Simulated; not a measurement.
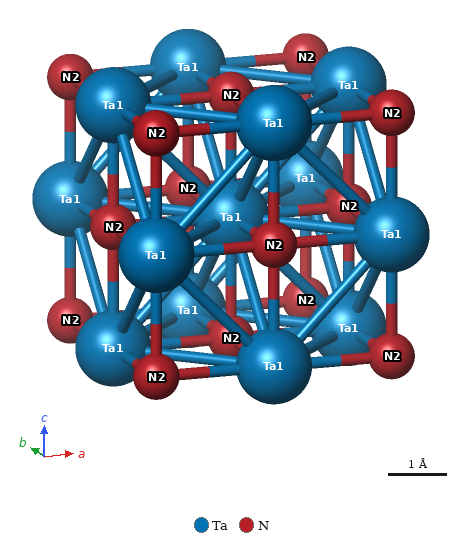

The structure as given in the input (ball-and-stick view of the cell 4 times as large as that of the calculation, set on its symmetry axes, seen slightly off an axis; atoms are numbered from 1 in the order of the input).

# What a change does: single-point calculation on TaN

System: TaN (Fm-3m, 2 atoms in the cell).
Method of the first run: DFT PBE, scalar-relativistic, plane waves, PAW, PAW set soft_1, no spin polarisation.

The structure derives from an entry of the Crystallography Open Database. Text and figures count atoms from 1; the logs count them from 0 in places.

### Input, the first run
```yaml
crystal:
  lattice:
    - [0.0, 2.1782990407, 2.1782990407]
    - [2.1782990407, 0.0, 2.1782990407]
    - [2.1782990407, 2.1782990407, 0.0]
  atoms:
    - { symbol: Ta, position: [0.5, 0.5, 0.5] }
    - { symbol: "N", position: [0.0, 0.0, 0.0] }
basis:
  ecutwfc: 520.0
kpoints:
  mp_grid: { grid: [20, 20, 20] }
hamiltonian:
  xc: pbe
  pseudopotentials: { kind: paw, paw: { folder: soft_1 } }
scf:
  occupations: { method: gaussian, width: 0.15 }
output:
  forces: true
  stress: true
  eigenvalues: true
```

Command:
```bash
dft run input.yaml --threads 1 --pin off --max-ram 2048MiB --backend cpu --events-out ev --progress --plain --runs-dir out
```

Hardware: 1 thread of Arm Neoverse N1, 98 GiB of memory available, shared host.

### Output, shortened to warnings, some set-up lines, iterations and results (the first run)
```
Basis set: ecut = 520 eV, 537 PW (Γ), exchange–correlation on 48×48×48 points (8 copies of the dense FFT grid, shifted against one another)
Symmetry: 48 space group operations
k-points: 256 of 8000
Initial density: superposition of atomic densities (chi_scale 0.1, normalization cell, long waves kept (reshape's long-wave potential 0.00 eV rms))
[...]
SCF iter   1: F=—  HF=-10319.038509 eV  |F-HF|=—  |Δ(HF+E_count)|=         —  Δρ=5.84e-2  dr2=7.56e-1  ethr=3.10e-3  ⟨swp⟩=5.0  Hψ=35056  notcnv=0  defer=4
SCF iter   2: F=—  HF=-10318.979367 eV  |F-HF|=—  |Δ(HF+E_count)|=   5.91e-2  Δρ=4.16e-2  dr2=4.19e-1  ethr=3.10e-3  ⟨swp⟩=1.0  Hψ=6400  notcnv=0  defer=16
SCF iter   3: F=—  HF=-10318.885066 eV  |F-HF|=—  |Δ(HF+E_count)|=   9.43e-2  Δρ=3.36e-3  dr2=5.87e-4  ethr=2.33e-3  ⟨swp⟩=2.6  Hψ=6121  notcnv=0  defer=36
SCF iter   4: F=—  HF=-10318.885649 eV  |F-HF|=—  |Δ(HF+E_count)|=   5.82e-4  Δρ=6.43e-4  dr2=1.05e-4  ethr=3.26e-6  ⟨swp⟩=2.6  Hψ=8579  notcnv=0  defer=481
SCF iter   5: F=—  HF=-10318.885624 eV  |F-HF|=—  |Δ(HF+E_count)|=   2.46e-5  Δρ=7.50e-5  dr2=7.93e-7  ethr=5.82e-7  ⟨swp⟩=2.8  Hψ=5829  notcnv=0  defer=481
SCF iter   6: F=—  HF=-10318.885623 eV  |F-HF|=—  |Δ(HF+E_count)|=   1.07e-6  Δρ=9.02e-6  dr2=7.62e-9  ethr=5.56e-10  ⟨swp⟩=8.8  Hψ=20837  notcnv=0
SCF iter   7: F=-10318.885623 eV  HF=-10318.885623 eV  |F-HF|=7.28e-12  |Δ(HF+E_count)|=   3.55e-9  Δρ=1.12e-6  dr2=1.13e-10  ethr=4.23e-11  ⟨swp⟩=2.0  Hψ=11465  notcnv=0
SCF 1 converged in 7 iterations: F = -10318.885623 eV  dr2 = 1.13e-10
SCF converged after 7 iterations
Free energy (F): -10318.885623 eV
Harris-Foulkes:  -10318.885623 eV  (|F-HF|=7.28e-12)
Internal energy: -10318.877757 eV  (E = F + TS)
E sigma→0 (E₀):  -10318.881690 eV
Entropy (-TS):   -0.007866 eV (-3.933 meV/atom)
Fermi energy:    22.250977 eV
--- Per-component energies (eV) ---
  E_band       = -35.290912
  E_kinetic    = 527.569399
  E_local      = -549.909367  (includes V_loc(G=0)·N_el)
  E_nonlocal   = 24.214685
  E_hartree    = 199.089442
  E_xc         = -382.694535
  E_vxc        = -311.781514  (∫ρ·V_xc dr)
  E_paw        = -8433.078666  (= ΣΔE_a)
  E_vpaw       = -123.562922  (= ΣTr[D̂ρ^β])
  E_aug_tail   = 0.000011  (compensation charges beyond the density's cutoff)
  E_ewald      = -1704.068727
  E_smearing   = -0.007866  (= −TS)
  E_closure    = 0.000000  (closes the sum)
  Σ components = -10318.885623   (vs F -10318.885623, Δ=0.00e0)
--- Forces (eV/Å), atoms counted from 1 ---
  atom   1  Ta     0.00000000    -0.00000000    -0.00000000
  atom   2  N     -0.00000000     0.00000000     0.00000000
  max |Σ_I F_I| component: 2.97e-29 eV/Å
--- Stress (GPa, compression-positive) ---
       14.671886      -0.000000      -0.000000
       -0.000000      14.671886       0.000000
       -0.000000      -0.000000      14.671886
  P = ⅓ Tr σ = 14.6719 GPa (146.719 kbar)
```

The input of the second run differs as follows (lines with − go, lines with + come):
```diff
-basis:
-  ecutwfc: 520.0
-  mp_grid: { grid: [20, 20, 20] }
+  mp_grid: { grid: [20, 20, 20], shift: [0.5, 0.5, 0.5] }
```

What does this change do to the results?

The free energy of the second run is 2.1 meV per atom higher, the joint effect of these numerical settings. The number of SCF iterations is the same. The irreducible k-points go from 256 to 770. The plane waves at Γ go from 537 to 411. On the same kind of shared host the second run took about 2.6 times as long.

### Output, shortened to warnings, some set-up lines, iterations and results (the second run)
```
Warning: crystal.symmetry: narrowed to the stabiliser of the k-point mesh — unitary ops 48 → 12; excluded 36 operations that carry a point of the 20×20×20 mesh (shift [0.5, 0.5, 0.5]) off the mesh (the run samples exactly the mesh kpoints.mp_grid names, as under crystal.symmetry.detect: false, and its converged state has the mesh's symmetry, not the crystal's; ε∞, the Born charges and the force …
Basis set: ecut = 420 eV, 411 PW (Γ), exchange–correlation on 48×48×48 points (8 copies of the dense FFT grid, shifted against one another)
Symmetry: 12 space group operations
k-points: 770 of 8000
Initial density: superposition of atomic densities (chi_scale 0.1, normalization cell, long waves kept (reshape's long-wave potential 0.00 eV rms))
[...]
SCF iter   1: F=—  HF=-10319.033828 eV  |F-HF|=—  |Δ(HF+E_count)|=         —  Δρ=5.83e-2  dr2=7.53e-1  ethr=3.10e-3  ⟨swp⟩=5.0  Hψ=105131  notcnv=0  defer=3
SCF iter   2: F=—  HF=-10318.975048 eV  |F-HF|=—  |Δ(HF+E_count)|=   5.88e-2  Δρ=4.15e-2  dr2=4.18e-1  ethr=3.10e-3  ⟨swp⟩=1.0  Hψ=19250  notcnv=0  defer=26
SCF iter   3: F=—  HF=-10318.880852 eV  |F-HF|=—  |Δ(HF+E_count)|=   9.42e-2  Δρ=3.36e-3  dr2=5.85e-4  ethr=2.32e-3  ⟨swp⟩=2.6  Hψ=18353  notcnv=0  defer=67
SCF iter   4: F=—  HF=-10318.881423 eV  |F-HF|=—  |Δ(HF+E_count)|=   5.71e-4  Δρ=6.51e-4  dr2=1.08e-4  ethr=3.25e-6  ⟨swp⟩=2.6  Hψ=25878  notcnv=0  defer=1465
SCF iter   5: F=—  HF=-10318.881399 eV  |F-HF|=—  |Δ(HF+E_count)|=   2.48e-5  Δρ=7.62e-5  dr2=8.59e-7  ethr=6.00e-7  ⟨swp⟩=2.8  Hψ=17460  notcnv=0  defer=1465
SCF iter   6: F=—  HF=-10318.881393 eV  |F-HF|=—  |Δ(HF+E_count)|=   5.79e-6  Δρ=8.97e-6  dr2=7.62e-9  ethr=5.56e-10  ⟨swp⟩=8.6  Hψ=61940  notcnv=0
SCF iter   7: F=-10318.881393 eV  HF=-10318.881393 eV  |F-HF|=3.64e-12  |Δ(HF+E_count)|=   2.83e-9  Δρ=1.12e-6  dr2=1.09e-10  ethr=4.23e-11  ⟨swp⟩=2.0  Hψ=34628  notcnv=0
SCF 1 converged in 7 iterations: F = -10318.881393 eV  dr2 = 1.09e-10
SCF converged after 7 iterations
Free energy (F): -10318.881393 eV
Harris-Foulkes:  -10318.881393 eV  (|F-HF|=3.64e-12)
Internal energy: -10318.872831 eV  (E = F + TS)
E sigma→0 (E₀):  -10318.877112 eV
Entropy (-TS):   -0.008562 eV (-4.281 meV/atom)
Fermi energy:    22.259435 eV
--- Per-component energies (eV) ---
  E_band       = -35.279962
  E_kinetic    = 527.619569
  E_local      = -549.924786  (includes V_loc(G=0)·N_el)
  E_nonlocal   = 24.179733
  E_hartree    = 199.098782
  E_xc         = -382.705561
  E_vxc        = -311.795323  (∫ρ·V_xc dr)
  E_paw        = -8433.072737  (= ΣΔE_a)
  E_vpaw       = -123.557527  (= ΣTr[D̂ρ^β])
  E_aug_tail   = 0.000896  (compensation charges beyond the density's cutoff)
  E_ewald      = -1704.068727
  E_smearing   = -0.008562  (= −TS)
  E_closure    = 0.000000  (closes the sum)
  Σ components = -10318.881393   (vs F -10318.881393, Δ=0.00e0)
--- Forces (eV/Å), atoms counted from 1 ---
  atom   1  Ta     0.00000000     0.00000000     0.00000000
  atom   2  N     -0.00000000     0.00000000    -0.00000000
  max |Σ_I F_I| component: 3.26e-29 eV/Å
--- Stress (GPa, compression-positive) ---
       14.712688      -0.081626      -0.081626
       -0.081626      14.712688      -0.081626
       -0.081626      -0.081626      14.712688
  P = ⅓ Tr σ = 14.7127 GPa (147.127 kbar)
```

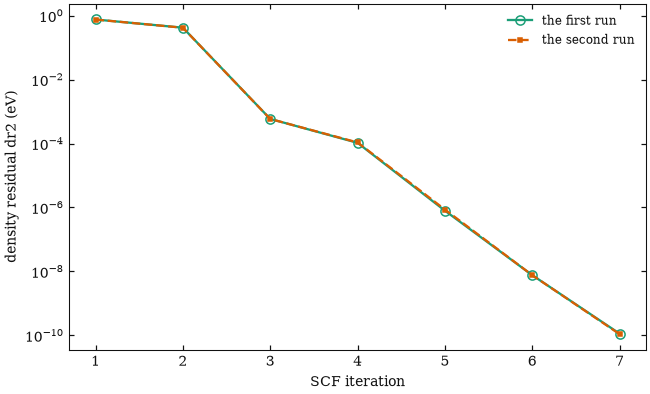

Convergence of the two runs: density residual dr2 against the SCF iteration. The first run takes 7 iterations in all, and the second run takes 7.

### The two runs side by side

```csv
quantity,the first run,the second run
outcome,converged,converged
free energy per atom (eV),−5159.4428,−5159.4407
"energy per atom, smearing taken to zero (eV)",−5159.4408,−5159.4386
gap on the mesh (eV),0.00,0.00
pressure (GPa),14.67,14.71
largest force (eV/Å),0.000,0.000
SCF iterations,7,7
irreducible k-points,256,770
plane waves at Γ,537,411
wall time (shared host),13 s,32 s
```

For both runs: Spin–orbit coupling is left out, which matters for Ta. The cell is under a pressure of 14.7 GPa at this level, so it is not at its volume of zero pressure. For the second run: Warnings: the k-point mesh lowers the symmetry that the run can use.
